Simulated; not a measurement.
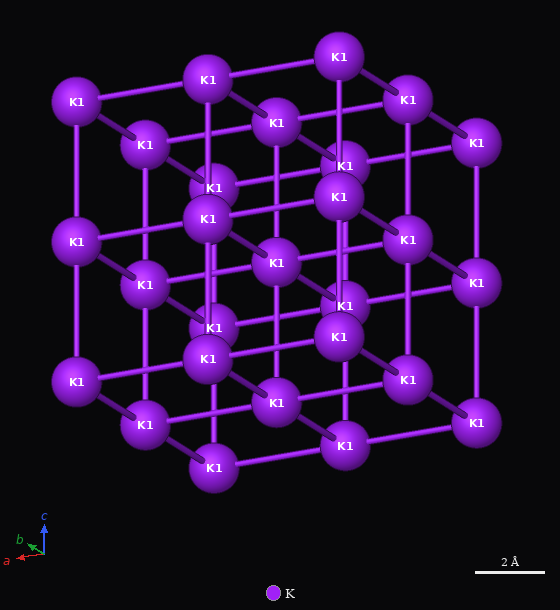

This is a symmetric starting cell of K. Style: ball-and-stick. Shown: the cell of the calculation, repeated 2 × 2 × 2 with one cell outlined, from a free direction.

Theory: DFT PBEsol, scalar-relativistic, plane waves, PAW. Settings: plane-wave cutoff 420 eV; k-point mesh 9 × 9 × 9; occupations gaussian; smearing width 0.1 eV; no spin polarisation.

The variant: The cell is strained by +10.4 % along [1 1 −1] and −7.6 % across it (volume −5.9 %), the atoms keeping their fractional coordinates. No relaxation follows. The starting cell wasn't computed here and needn't be at equilibrium, so the pressure needn't be due to the change alone.

Question: Predict the response.

Answer: The pressure is 0.0 GPa (not all of it need come from the change, since the unchanged cell can be under pressure at this level too). The principal stresses (compression positive) are 0.4 GPa along [1 1 −1] and −0.2 GPa across it. All forces vanish by symmetry. Near-neighbour distances before and after: K–K 4.310 → 4.255 Å. The space group (tolerance 0.01 Å) goes from Pm-3m (No. 221) to R-3m (No. 166).

Drawn alike, the variant:

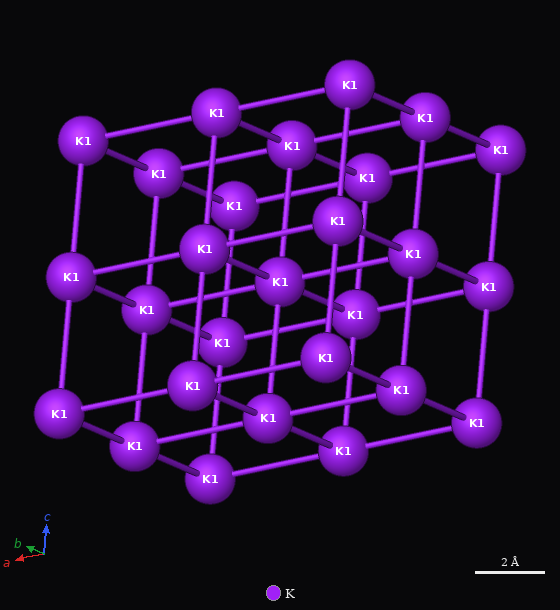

Timing: the PBEsol single point behind this needed 5 s on one thread (processor not recorded). The command was `dft run input.yaml --threads 1 --pin off --max-ram 1331MiB --backend cpu --events-out ev --progress --plain --runs-dir out`. The program was a development build.
